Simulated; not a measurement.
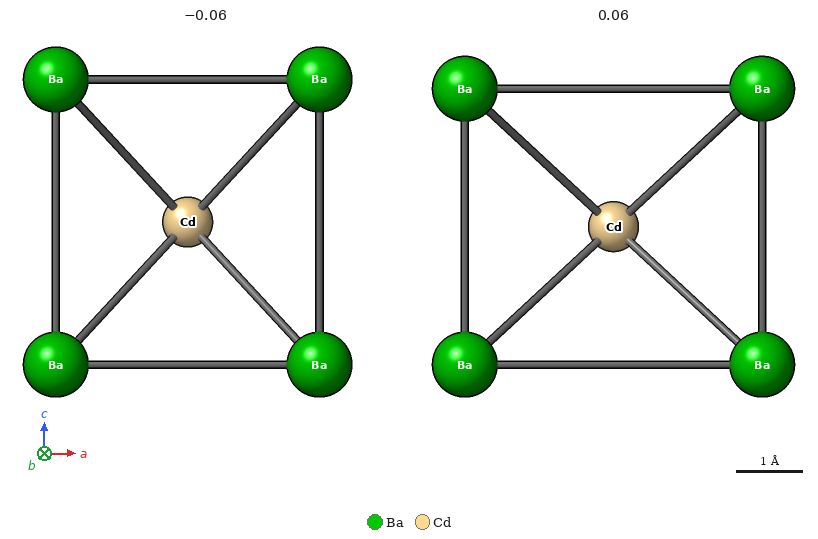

Crystalline BaCd (set up in Pm-3m), under uniaxial strain along a (b, c relaxed, atoms fixed by symmetry), with energies (extrapolated to zero smearing) counted from the relaxed crystal, which is the row at zero. The picture shows the first and the last member. The picture is a ball-and-stick view of the cell of the calculation, seen along the b axis.

Computed with an electronic-structure code: DFT PBE, scalar-relativistic, plane waves, PAW. (plane-wave cutoff 420 eV; k-point mesh 10 × 10 × 10; occupations gaussian; smearing width 0.1 eV; no spin polarisation; force threshold 0.008 eV/Å)

```
strain  energy (meV/atom)  a (Å)  b (Å)
 −0.06              12.97  4.009  4.335
 −0.04               5.67  4.094  4.310
 −0.02                  ?      ?      ?
   0.0               0.00  4.264  4.264
  0.02               1.21  4.350  4.242
  0.04               4.89  4.435  4.219
  0.06              11.05  4.520  4.195
```

**Estimate the missing row from the others, and compare with the calculation.**

A parabola through three neighbouring rows (−0.06, −0.04, 0.0) gives, with Lagrange weights, (−0.3333)(12.97) + (1.0000)(5.67) + (0.3333)(0.00) = 1.35 meV/atom. The calculation gives 1.36 meV/atom (a = 4.179 Å, b = 4.286 Å). The estimate is 0.01 meV/atom too low. From the first member to the last: Ba–Ba 4.009 → 4.520 Å, Ba–Ba 4.335 → 4.195 Å, Ba–Cd 3.662 → 3.729 Å.

The whole series:

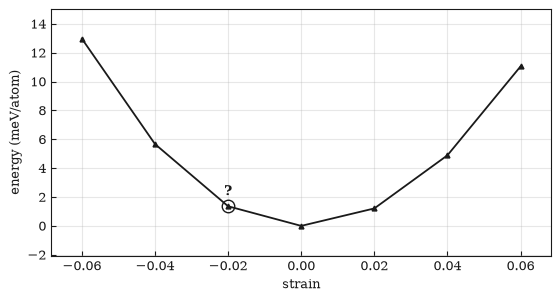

Wall time of the runs with 2 atoms in the input, where recorded: PBE single point, 5.2 s; PBE cell relaxation (6 runs), 38 to 56 s each. They ran on one thread (processor not recorded). Launch command: `dft run input.yaml --threads 1 --pin off --max-ram 1331MiB --backend cpu --events-out ev --progress --plain --runs-dir out`. This isn't a like-for-like benchmark. The program was a development build.
